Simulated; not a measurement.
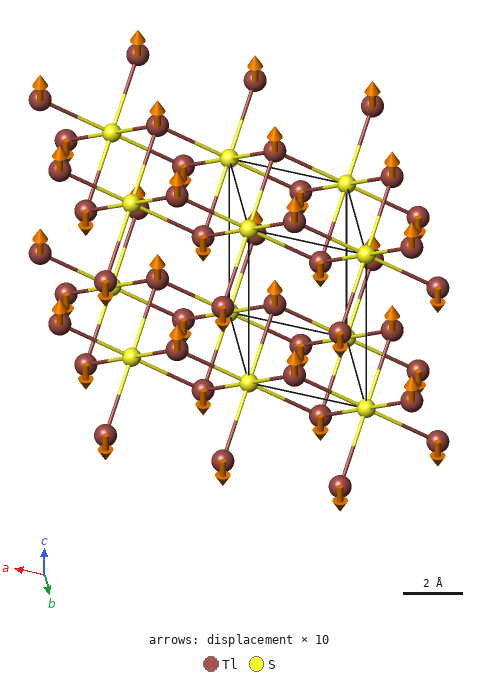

This is a relaxation of solid Tl2S (set up in P-3m1). The starting structure is drawn; orange arrows show the displacements (the part carried along by the change of the cell is left out), magnified 10 times.

Style: ball-and-stick. Shown: the cell of the calculation, repeated 2 × 1 × 1 with one cell outlined, from a free direction.

Theory: DFT PBE+D3(BJ), scalar-relativistic, plane waves, PAW; settings changed.

Input
```yaml
crystal:
  lattice:
    - [4.2794622065, 0.0, 0.0]
    - [-2.1397311033, 3.7061229854, 0.0]
    - [0.0, 0.0, 6.3628201852]
  atoms:
    - { symbol: Tl, position: [0.3333333333, 0.6666666667, 0.7420925974] }
    - { symbol: Tl, position: [0.6666666667, 0.3333333333, 0.2579074026] }
    - { symbol: S, position: [0.0, 0.0, 0.0] }
basis:
  ecutwfc: 420
kpoints:
  mp_grid: { grid: [9, 9, 6] }
hamiltonian:
  xc: pbe
  dispersion: d3bj
scf:
  occupations: { method: gaussian, width: 0.01 }
  mixing: { preconditioner: local_kerker }
output:
  forces: true
  eigenvalues: true
  stress: true
relax:
  adjacent_minimum: "off"
  f_tol: 0.005
  max_steps: 50
  cell: { stress_tol: 0.05 }
```

Launched with:
```bash
dft run input.yaml --threads 1 --pin off --max-ram 2560MiB --backend cpu --events-out ev --progress --plain --runs-dir out
```

**Which element moves most?**

Thallium: up to 0.10 Å, against 0.00 Å for sulfur.

**Describe the change and its energy.**

The largest moves relative to the cell, 0.10 Å, are those of Tl1 and Tl2. Tl2 goes along +c. S stays in place. The drawn cell changes as follows: a = b 4.279 → 4.246 Å (−0.8 %), c 6.363 → 5.841 Å (−8.2 %); the volume changes by −9.6 %. Near-neighbour distances that change, for instance: Tl1–S3 2.966 → 2.933 Å. The space group stays P-3m1 (No. 164). The energy falls by 13.7 meV per atom in 6 accepted moves (8 points after the start). Largest force component: 0.02 eV/Å at the start, 0.00043 eV/Å at the end. The pressure goes from −0.95 to 0.00 GPa. The line search rejected the trial step at point 2 of the run, counted from 0. At 1 point the geometry stayed and the basis and grid were re-selected for the new cell (energy shift of 0.4 meV per atom at most each time). The run took 51 s on 1 thread of Arm Neoverse V2, with other jobs on the host, peak memory 0.41 GiB.
